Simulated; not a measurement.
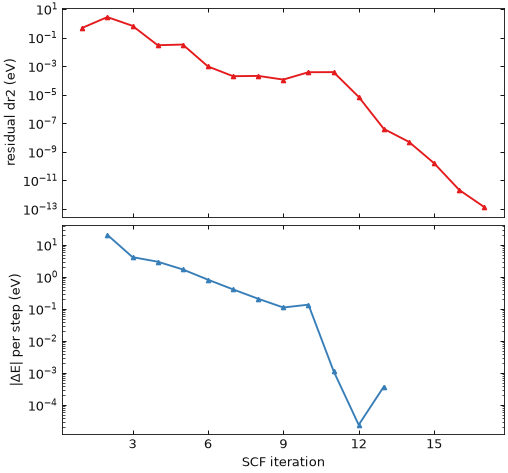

The plot shows the SCF iterations of a calculation: density residual dr2, step-to-step change of the Harris–Foulkes energy. Energy differences below 3 × 10⁻⁶ eV aren't drawn. dr2 is the charge part; the magnetisation has a residual of its own.

MgB2 (3 atoms in the cell), run with an electronic-structure code.

```
crystal:
  lattice:
    - [3.0243284264, 0.0, 0.0]
    - [-1.5121642132, 2.6191452466, 0.0]
    - [0.0, 0.0, 3.4275776675]
  atoms:
    - { symbol: Mg, position: [0.0, 0.0, 0.0] }
    - { symbol: B, position: [0.3333333333, 0.6666666667, 0.5] }
    - { symbol: B, position: [0.6666666667, 0.3333333333, 0.5] }
basis:
  ecutwfc: 420
kpoints:
  mp_grid: { grid: [15, 15, 12] }
hamiltonian:
  xc: pbe
scf:
  occupations: { method: gaussian, width: 0.1 }
  max_iter: 80
output:
  forces: true
  eigenvalues: true
  stress: true
magnetization:
  spin_polarized: true
  initial_magnetization: 7
```

Command:
```bash
dft run input.yaml --threads 1 --pin off --max-ram 2560MiB --backend cpu --events-out ev --progress --plain --runs-dir out
```

Did the calculation converge?

Answer. The run converged; it took 17 iterations. The residual falls unevenly and jumps up by a factor of two or more twice on the way down. The program keeps the magnetisation out of the quasi-Newton mixer until iteration 8 and then restarts the mixer with it.

What is the residual at the start and at the end?

Answer. It starts near 0.5 and ends near 10⁻¹³ eV.

Is anything amiss with this input?

Answer. The input holds an odd setting (an impossible spin). The SCF closed; whether the result suffers isn't judged here.

Cost: a run of the calculation behind this (3 atoms in its input) took 18 s on one thread of Arm Neoverse V1. The host was shared, and the program was a development build.
